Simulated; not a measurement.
# Run report: In₈H₃CN₈F, geometry relaxation (part 1 of 4)

The run: geometry relaxation of In₈H₃CN₈F (slab, 21 atoms in the cell). Method and program: DFT PBE+D3(BJ), scalar-relativistic, plane waves, PAW, no spin polarisation.

The structure derives from a Materials Project entry. The input holds or restrains some coordinates. Forces given for the steps count only the free coordinates. It belongs to a series of runs on one base structure; here: 1 CH3F a cell, inverted, over a top N site. Figures and captions count atoms from 1; the log counts them from 0 in places.

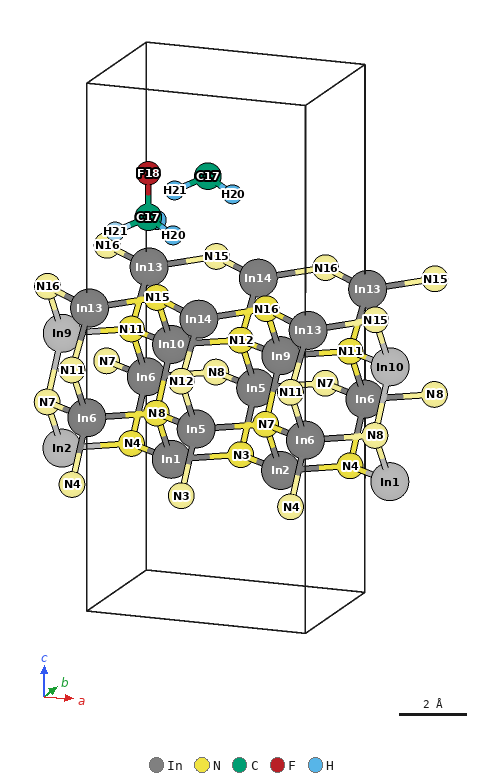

Fig. 1: The starting structure (ball-and-stick view of the cell of the calculation, with the vacuum cut short, seen slightly off an axis; neighbours outside the cell are drawn fainter; atoms are numbered from 1 in the order of the input). An atom can appear more than once, as a periodic image.

Input:
```yaml
crystal:
  lattice:
    - [7.0902748289, 0.0, 0.0]
    - [0.0, 5.013581412, 0.0]
    - [0.0, 0.0, 25.0690061217]
  atoms:
    - { symbol: In, position: [0.25, 0.5, 0.319119153] }
    - { symbol: In, position: [0.75, 0.5, 0.319119153] }
    - { symbol: "N", position: [0.5, 0.75, 0.319119153] }
    - { symbol: "N", position: [0.0, 0.75, 0.319119153] }
    - { symbol: In, position: [0.5, 0.0, 0.389826731] }
    - { symbol: In, position: [0.0, 0.0, 0.389826731] }
    - { symbol: "N", position: [0.75, 0.25, 0.389826731] }
    - { symbol: "N", position: [0.25, 0.25, 0.389826731] }
    - { symbol: In, position: [0.75, 0.5046396975, 0.4627230262] }
    - { symbol: In, position: [0.25, 0.5046396975, 0.4627230262] }
    - { symbol: "N", position: [0.0, 0.7493104233, 0.4625677734] }
    - { symbol: "N", position: [0.5, 0.7493104233, 0.4625677734] }
    - { symbol: In, position: [0.0, 0.0453539912, 0.5249746109] }
    - { symbol: In, position: [0.5, 0.0453539912, 0.5249746109] }
    - { symbol: "N", position: [0.25, 0.2571655059, 0.5342724247] }
    - { symbol: "N", position: [0.75, 0.2571655059, 0.5342724247] }
    - { symbol: C, position: [0.267507267, 0.0500083552, 0.6459561503] }
    - { symbol: F, position: [0.267507267, 0.0500083552, 0.701064039] }
    - { symbol: H, position: [0.25, 0.2571655059, 0.6312048674] }
    - { symbol: H, position: [0.4031038931, -0.0321278474, 0.6312048674] }
    - { symbol: H, position: [0.1494065874, -0.0750006964, 0.6312048674] }
basis:
  ecutwfc: 420
kpoints:
  mp_grid: { grid: [3, 4, 1] }
hamiltonian:
  xc: pbe
  dispersion: d3bj
scf:
  occupations: { method: gaussian, width: 0.1 }
output:
  forces: true
  eigenvalues: true
  write_density: true
  write_potential: true
  elf: true
  volumetric_format: npy
relax:
  adjacent_minimum: "off"
  f_tol: 0.04
  max_steps: 100
  constraints: [{ sites: [0, 1, 2, 3, 4, 5, 6, 7] }]
efield:
  axis: 3
  dipole_correction: true
  ramp_width: 0.04
```

Hardware: 4 threads of Arm Neoverse V1, 24 GiB of memory available, shared host.

Launch command:
```bash
dft run input.yaml --threads 4 --pin off --max-ram 10240MiB --backend cpu --events-out ev --progress --plain --runs-dir out
```

Log:
```
Engine: dft, aarch64-unknown-linux-gnu
Pseudopotentials: kind: paw
Pseudopotential: In, paw, valence charge 13, recommended cutoff 420 eV (normal), In.paw
Pseudopotential: N, paw, valence charge 5, recommended cutoff 420 eV (normal), N.paw
Pseudopotential: C, paw, valence charge 4, recommended cutoff 420 eV (normal), C.paw
Pseudopotential: F, paw, valence charge 7, recommended cutoff 420 eV (normal), F.paw
Pseudopotential: H, paw, valence charge 1, recommended cutoff 420 eV (normal), H.paw
Functional definition: PBE
  parameter kappa = 0.804
  parameter beta = 0.06672455060314922
  exchange = pbe_x(kappa = kappa, mu = beta*pi^2/3)
  correlation = pbe_c(beta = beta)
Crystal: 21 atoms, lattice volume = 891.145 Å³
Basis set: ecut = 420 eV, 17477 PW (Γ), exchange–correlation on 96×72×360 points (8 copies of the dense FFT grid, shifted against one another)
Bands: 100, of which v1, the nominal top of the filled ones, is band 79 counted from 1 (78 counted from 0)
Symmetry: 1 space group operations
Space group: P1 (ITA 1), of the structure as read, at distance tolerance 9.6e-5 Å
k-points: 7 of 12 (time reversal used)
Non-local potential: In, projectors of the file, l = 0: 2, l = 1: 2, l = 2: 2, l = 3: 2
Non-local potential: N, projectors of the file, l = 0: 2, l = 1: 2, l = 2: 1
Non-local potential: C, projectors of the file, l = 0: 2, l = 1: 2, l = 2: 1
Non-local potential: F, projectors of the file, l = 0: 2, l = 1: 2, l = 2: 1
Non-local potential: H, projectors of the file, l = 0: 2, l = 1: 1
PAW form: soft (Blöchl's): semilocal exchange-correlation on the pseudo side does not see the compensation charge
PAW one-centre angular grid: In, 590 points (default); XC on 64 Gauss nodes
PAW one-centre angular grid: N, 110 points (default); XC on 64 Gauss nodes
PAW one-centre angular grid: C, 110 points (default); XC on 64 Gauss nodes
PAW one-centre angular grid: F, 110 points (default); XC on 64 Gauss nodes
PAW one-centre angular grid: H, 110 points (default); XC on 64 Gauss nodes
Initial density: superposition of atomic densities (neutral atoms: chi_scale 0, normalization atom), corrected by the library's trained network
Initial wavefunctions: pseudopotential atomic-orbital guess
Functional: x = pbe(κ = 0.804, μ = 0.2195149727645171), c = pbe(β = 0.06672455060314922)
SCF iter   1: F=—  HF=-48956.413835 eV  |F-HF|=—  |Δ(HF+E_count)|=         —  Δρ=2.97e-3  dr2=1.01e-1  ethr=1.77e-3  p=-0.224 e·Å  D=-4.55e-2 V/Å  ΔV_dip=1.14 eV  dr2_dipole=1.03e-3  V_vac-E_F(+/−)=5.89/4.75 eV  ⟨swp⟩=6.4  Hψ=3064  notcnv=0  defer=32
efield: sawtooth ramp at fractional position 0.9901 (placed from the atoms, in the widest stretch of the axis that holds none; the zero of the levels goes with the place), width 0.0400; the density the first Hamiltonian is built on has a dipole p = -0.224 e·Å; the dipole correction subtracts the counter field D = -4.55e-2 V/Å, which shifts the + side's vacuum level by +1.14 eV against the − side's; the planar-averaged density in the ramp window peaks in size at 1.6e-5 e/Å³
preconditioner: auto → Resta (q_TF=auto, 2.045 Å⁻¹)  ε∞=2.2  [insulator: Δε(μ)=0.430 eV  Ē_g=14.190 eV  σ=0.100 eV  W_gap=1.00  n_scr=134 (ndim 8)  ℏωp=15.6 eV  f_vac=0.617  D(μ)=0.02/eV (n_scr^D=0)  ε∞_Penn≈2.2  vacuum switching on, ρ_ref=1.5e-2 e/Å³]
SCF iter   2: F=—  HF=-48956.401813 eV  |F-HF|=—  |Δ(HF+E_count)|=   1.20e-2  Δρ=2.02e-3  dr2=4.02e-2  ethr=6.36e-5  p=-0.273 e·Å  D=-5.54e-2 V/Å  ΔV_dip=1.39 eV  dr2_dipole=4.99e-3  V_vac-E_F(+/−)=6.11/4.72 eV  ⟨swp⟩=2.0  Hψ=1361  notcnv=0  defer=80
SCF iter   3: F=—  HF=-48956.401866 eV  |F-HF|=—  |Δ(HF+E_count)|=   5.24e-5  Δρ=1.26e-3  dr2=4.67e-2  ethr=2.54e-5  p=-0.312 e·Å  D=-6.34e-2 V/Å  ΔV_dip=1.59 eV  dr2_dipole=8.63e-3  V_vac-E_F(+/−)=6.21/4.62 eV  ⟨swp⟩=2.0  Hψ=1147  notcnv=0  defer=80
SCF iter   4: F=—  HF=-48956.397966 eV  |F-HF|=—  |Δ(HF+E_count)|=   3.90e-3  Δρ=4.68e-4  dr2=2.20e-3  ethr=2.54e-5  p=-0.291 e·Å  D=-5.91e-2 V/Å  ΔV_dip=1.48 eV  dr2_dipole=2.19e-4  V_vac-E_F(+/−)=6.14/4.66 eV  ⟨swp⟩=1.7  Hψ=719  notcnv=0  defer=80
SCF iter   5: F=—  HF=-48956.398307 eV  |F-HF|=—  |Δ(HF+E_count)|=   3.40e-4  Δρ=2.11e-4  dr2=4.56e-4  ethr=1.39e-6  p=-0.300 e·Å  D=-6.09e-2 V/Å  ΔV_dip=1.53 eV  dr2_dipole=1.82e-6  V_vac-E_F(+/−)=6.17/4.65 eV  ⟨swp⟩=2.0  Hψ=947  notcnv=0  defer=83
SCF iter   6: F=—  HF=-48956.398430 eV  |F-HF|=—  |Δ(HF+E_count)|=   1.24e-4  Δρ=1.06e-4  dr2=1.37e-4  ethr=2.89e-7  p=-0.303 e·Å  D=-6.14e-2 V/Å  ΔV_dip=1.54 eV  dr2_dipole=2.99e-8  V_vac-E_F(+/−)=6.18/4.64 eV  ⟨swp⟩=2.0  Hψ=808  notcnv=0  defer=83
SCF iter   7: F=-48956.398452 eV  HF=-48956.398446 eV  |F-HF|=5.23e-6  |Δ(HF+E_count)|=   1.62e-5  Δρ=4.14e-5  dr2=1.27e-5  ethr=2.53e-8  p=-0.302 e·Å  D=-6.14e-2 V/Å  ΔV_dip=1.54 eV  dr2_dipole=1.24e-7  V_vac-E_F(+/−)=6.17/4.64 eV  ⟨swp⟩=24.6  Hψ=7893  notcnv=0
SCF 1 converged in 7 iterations: F = -48956.398452 eV  dr2 = 1.27e-5
  greatest PAW one-centre occupation: 0.984 electrons in one spin orbital (limit 2), on the In atom at site 4 (counted from 0), in its partial waves of l = 2
relax step   1: F+E_penalty+E_count = -48956.39845156 eV  Δ(F+E_penalty+E_count) = +0.000e0 eV  max|allowed force component| = 4.756e-1 eV/Å  Δτ_max = 0.0000 Å  (7 SCF iters, dr2 threshold 4.00e-5 eV, accepted)
Initial density: handed on by an earlier stage of this run
Initial wavefunctions: those handed on with the density
iter 1 solved again at ethr=5.61e-4 eV; its pass at ethr=3.10e-3 eV (dr2=8.86e-1 eV) is discarded
SCF iter   1: F=—  HF=-48956.607944 eV  |F-HF|=—  |Δ(HF+E_count)|=         —  Δρ=1.79e-2  dr2=9.16e-1  ethr=5.61e-4  p=-0.302 e·Å  D=-6.14e-2 V/Å  ΔV_dip=1.54 eV  dr2_dipole=4.00e-4  V_vac-E_F(+/−)=6.18/4.64 eV  ⟨swp⟩=1.3  Hψ=2550  notcnv=0  defer=100
efield: sawtooth ramp at fractional position 0.9901 (handed on by an earlier solve), width 0.0400; the density the first Hamiltonian is built on has a dipole p = -0.302 e·Å; the dipole correction subtracts the counter field D = -6.14e-2 V/Å, which shifts the + side's vacuum level by +1.54 eV against the − side's; the planar-averaged density in the ramp window peaks in size at 1.2e-6 e/Å³
preconditioner: auto → Resta (q_TF=auto, 2.045 Å⁻¹)  ε∞=2.2  [insulator: Δε(μ)=0.418 eV  Ē_g=14.220 eV  σ=0.100 eV  W_gap=1.00  n_scr=134 (ndim 8)  ℏωp=15.6 eV  f_vac=0.617  D(μ)=0.03/eV (n_scr^D=0)  ε∞_Penn≈2.2  vacuum switching on, ρ_ref=1.5e-2 e/Å³]
SCF iter   2: F=—  HF=-48956.443194 eV  |F-HF|=—  |Δ(HF+E_count)|=   1.65e-1  Δρ=7.81e-3  dr2=1.50e-1  ethr=5.61e-4  p=-0.333 e·Å  D=-6.76e-2 V/Å  ΔV_dip=1.69 eV  dr2_dipole=3.62e-4  V_vac-E_F(+/−)=6.31/4.62 eV  ⟨swp⟩=2.0  Hψ=1179  notcnv=0  defer=100
SCF iter   3: F=—  HF=-48956.458083 eV  |F-HF|=—  |Δ(HF+E_count)|=   1.49e-2  Δρ=3.20e-3  dr2=1.30e-1  ethr=9.52e-5  p=-0.309 e·Å  D=-6.27e-2 V/Å  ΔV_dip=1.57 eV  dr2_dipole=1.16e-2  V_vac-E_F(+/−)=6.26/4.69 eV  ⟨swp⟩=2.0  Hψ=1351  notcnv=0  defer=102
SCF iter   4: F=—  HF=-48956.450270 eV  |F-HF|=—  |Δ(HF+E_count)|=   7.81e-3  Δρ=1.87e-3  dr2=7.02e-2  ethr=8.25e-5  p=-0.357 e·Å  D=-7.24e-2 V/Å  ΔV_dip=1.82 eV  dr2_dipole=1.60e-2  V_vac-E_F(+/−)=6.39/4.58 eV  ⟨swp⟩=2.0  Hψ=1149  notcnv=0  defer=102
SCF iter   5: F=—  HF=-48956.444462 eV  |F-HF|=—  |Δ(HF+E_count)|=   5.81e-3  Δρ=9.16e-4  dr2=7.55e-3  ethr=4.44e-5  p=-0.323 e·Å  D=-6.55e-2 V/Å  ΔV_dip=1.64 eV  dr2_dipole=1.04e-4  V_vac-E_F(+/−)=6.27/4.63 eV  ⟨swp⟩=1.0  Hψ=805  notcnv=0  defer=101
SCF iter   6: F=—  HF=-48956.443891 eV  |F-HF|=—  |Δ(HF+E_count)|=   5.71e-4  Δρ=3.31e-4  dr2=5.58e-4  ethr=4.78e-6  p=-0.320 e·Å  D=-6.50e-2 V/Å  ΔV_dip=1.63 eV  dr2_dipole=4.35e-5  V_vac-E_F(+/−)=6.26/4.63 eV  ⟨swp⟩=2.0  Hψ=752  notcnv=0  defer=101
SCF iter   7: F=—  HF=-48956.443935 eV  |F-HF|=—  |Δ(HF+E_count)|=   4.36e-5  Δρ=1.09e-4  dr2=5.99e-5  ethr=3.53e-7  p=-0.318 e·Å  D=-6.46e-2 V/Å  ΔV_dip=1.62 eV  dr2_dipole=1.14e-6  V_vac-E_F(+/−)=6.26/4.64 eV  ⟨swp⟩=2.0  Hψ=1142  notcnv=0  defer=101
SCF iter   8: F=-48956.443943 eV  HF=-48956.443945 eV  |F-HF|=1.32e-6  |Δ(HF+E_count)|=   1.00e-5  Δρ=2.91e-5  dr2=6.94e-6  ethr=8.95e-9  p=-0.317 e·Å  D=-6.44e-2 V/Å  ΔV_dip=1.61 eV  dr2_dipole=1.99e-7  V_vac-E_F(+/−)=6.25/4.64 eV  ⟨swp⟩=22.0  Hψ=7996  notcnv=0
SCF 2 converged in 8 iterations: F = -48956.443943 eV  dr2 = 6.94e-6
relax step   2: F+E_penalty+E_count = -48956.44394334 eV  Δ(F+E_penalty+E_count) = -4.549e-2 eV  max|allowed force component| = 1.879e-1 eV/Å  Δτ_max = 0.1917 Å  (8 SCF iters, dr2 threshold 1.41e-5 eV, accepted)
[... from here on the SCF iterations and repeated set-up lines of each step are left out, up to the last step ...]
SCF 3 converged in 9 iterations: F = -48956.454243 eV  dr2 = 2.74e-7
relax step   3: F+E_penalty+E_count = -48956.45424344 eV  Δ(F+E_penalty+E_count) = -1.030e-2 eV  max|allowed force component| = 7.191e-2 eV/Å  Δτ_max = 0.1251 Å  (9 SCF iters, dr2 threshold 2.21e-6 eV, accepted)
SCF 4 converged in 10 iterations: F = -48956.458315 eV  dr2 = 7.26e-8
relax step   4: F+E_penalty+E_count = -48956.45831483 eV  Δ(F+E_penalty+E_count) = -4.071e-3 eV  max|allowed force component| = 5.228e-2 eV/Å  Δτ_max = 0.1053 Å  (10 SCF iters, accepted)
SCF 5 converged in 9 iterations: F = -48956.459529 eV  dr2 = 1.87e-8
relax step   5: F+E_penalty+E_count = -48956.45952937 eV  Δ(F+E_penalty+E_count) = -1.215e-3 eV  max|allowed force component| = 5.584e-2 eV/Å  Δτ_max = 0.0684 Å  (9 SCF iters, accepted)
SCF 6 converged in 10 iterations: F = -48956.461075 eV  dr2 = 8.03e-9
relax step   6: F+E_penalty+E_count = -48956.46107517 eV  Δ(F+E_penalty+E_count) = -1.546e-3 eV  max|allowed force component| = 5.885e-2 eV/Å  Δτ_max = 0.0847 Å  (10 SCF iters, dr2 threshold 1.65e-6 eV, accepted)
SCF 7 converged in 8 iterations: F = -48956.458449 eV  dr2 = 9.20e-7
relax step   7: F+E_penalty+E_count = -48956.45844887 eV  Δ(F+E_penalty+E_count) = +2.626e-3 eV  max|allowed force component| = 3.455e-1 eV/Å  Δτ_max = 0.1961 Å  (8 SCF iters, dr2 threshold 3.46e-6 eV, rejected (line search))
SCF 8 converged in 11 iterations: F = -48956.462955 eV  dr2 = 7.22e-9
relax step   8: F+E_penalty+E_count = -48956.46295494 eV  Δ(F+E_penalty+E_count) = -1.880e-3 eV  max|allowed force component| = 3.790e-2 eV/Å  Δτ_max = 0.0941 Å  (11 SCF iters, accepted)
SCF 9 converged in 11 iterations: F = -48956.464827 eV  dr2 = 3.86e-9
relax step   9: F+E_penalty+E_count = -48956.46482668 eV  Δ(F+E_penalty+E_count) = -1.872e-3 eV  max|allowed force component| = 8.004e-2 eV/Å  Δτ_max = 0.0975 Å  (11 SCF iters, accepted)
SCF 10 converged in 7 iterations: F = -48956.466780 eV  dr2 = 2.56e-6
relax step  10: F+E_penalty+E_count = -48956.46678033 eV  Δ(F+E_penalty+E_count) = -1.954e-3 eV  max|allowed force component| = 1.972e-1 eV/Å  Δτ_max = 0.1463 Å  (7 SCF iters, dr2 threshold 2.66e-6 eV, accepted)
SCF 11 converged in 7 iterations: F = -48956.470098 eV  dr2 = 1.72e-6
relax step  11: F+E_penalty+E_count = -48956.47009849 eV  Δ(F+E_penalty+E_count) = -3.318e-3 eV  max|allowed force component| = 2.171e-1 eV/Å  Δτ_max = 0.1276 Å  (7 SCF iters, dr2 threshold 3.89e-5 eV, accepted)
SCF 12 converged in 6 iterations: F = -48956.474874 eV  dr2 = 3.94e-5
relax step  12: F+E_penalty+E_count = -48956.47487380 eV  Δ(F+E_penalty+E_count) = -4.775e-3 eV  max|allowed force component| = 1.936e-1 eV/Å  Δτ_max = 0.1414 Å  (6 SCF iters, dr2 threshold 4.71e-5 eV, accepted)
SCF 13 converged in 7 iterations: F = -48956.479800 eV  dr2 = 2.94e-6
relax step  13: F+E_penalty+E_count = -48956.47979955 eV  Δ(F+E_penalty+E_count) = -4.926e-3 eV  max|allowed force component| = 2.117e-1 eV/Å  Δτ_max = 0.1518 Å  (7 SCF iters, dr2 threshold 2.98e-5 eV, accepted)
SCF 14 converged in 6 iterations: F = -48956.484831 eV  dr2 = 3.22e-5
relax step  14: F+E_penalty+E_count = -48956.48483065 eV  Δ(F+E_penalty+E_count) = -5.031e-3 eV  max|allowed force component| = 2.171e-1 eV/Å  Δτ_max = 0.1316 Å  (6 SCF iters, dr2 threshold 3.56e-5 eV, accepted)
SCF 15 converged in 7 iterations: F = -48956.490553 eV  dr2 = 6.18e-6
relax step  15: F+E_penalty+E_count = -48956.49055279 eV  Δ(F+E_penalty+E_count) = -5.722e-3 eV  max|allowed force component| = 2.291e-1 eV/Å  Δτ_max = 0.1589 Å  (7 SCF iters, dr2 threshold 4.71e-5 eV, accepted)
SCF 16 converged in 7 iterations: F = -48956.496902 eV  dr2 = 3.05e-6
relax step  16: F+E_penalty+E_count = -48956.49690221 eV  Δ(F+E_penalty+E_count) = -6.349e-3 eV  max|allowed force component| = 2.587e-1 eV/Å  Δτ_max = 0.1839 Å  (7 SCF iters, dr2 threshold 5.25e-5 eV, accepted)
SCF 17 converged in 7 iterations: F = -48956.504788 eV  dr2 = 2.42e-5
relax step  17: F+E_penalty+E_count = -48956.50478757 eV  Δ(F+E_penalty+E_count) = -7.885e-3 eV  max|allowed force component| = 2.626e-1 eV/Å  Δτ_max = 0.1949 Å  (7 SCF iters, dr2 threshold 6.69e-5 eV, accepted)
SCF 18 converged in 7 iterations: F = -48956.515366 eV  dr2 = 1.34e-5
relax step  18: F+E_penalty+E_count = -48956.51536633 eV  Δ(F+E_penalty+E_count) = -1.058e-2 eV  max|allowed force component| = 1.987e-1 eV/Å  Δτ_max = 0.1945 Å  (7 SCF iters, dr2 threshold 6.89e-5 eV, accepted)
SCF 19 converged in 8 iterations: F = -48956.527490 eV  dr2 = 5.69e-6
relax step  19: F+E_penalty+E_count = -48956.52748975 eV  Δ(F+E_penalty+E_count) = -1.212e-2 eV  max|allowed force component| = 7.504e-2 eV/Å  Δτ_max = 0.1956 Å  (8 SCF iters, dr2 threshold 2.26e-5 eV, accepted)
SCF 20 converged in 10 iterations: F = -48956.538955 eV  dr2 = 9.02e-8
relax step  20: F+E_penalty+E_count = -48956.53895525 eV  Δ(F+E_penalty+E_count) = -1.147e-2 eV  max|allowed force component| = 2.086e-2 eV/Å  Δτ_max = 0.1918 Å  (10 SCF iters, accepted)
SCF 21 converged in 13 iterations: F = -48956.549744 eV  dr2 = 4.91e-10
relax step  21: F+E_penalty+E_count = -48956.54974435 eV  Δ(F+E_penalty+E_count) = -1.079e-2 eV  max|allowed force component| = 2.165e-2 eV/Å  Δτ_max = 0.2000 Å  (13 SCF iters, accepted)
```

Timing: the PBE+D3(BJ) relaxation behind this (21 atoms in its input) needed 10 min on 4 threads of Arm Neoverse V1. The machine was shared, and the program was a development build.
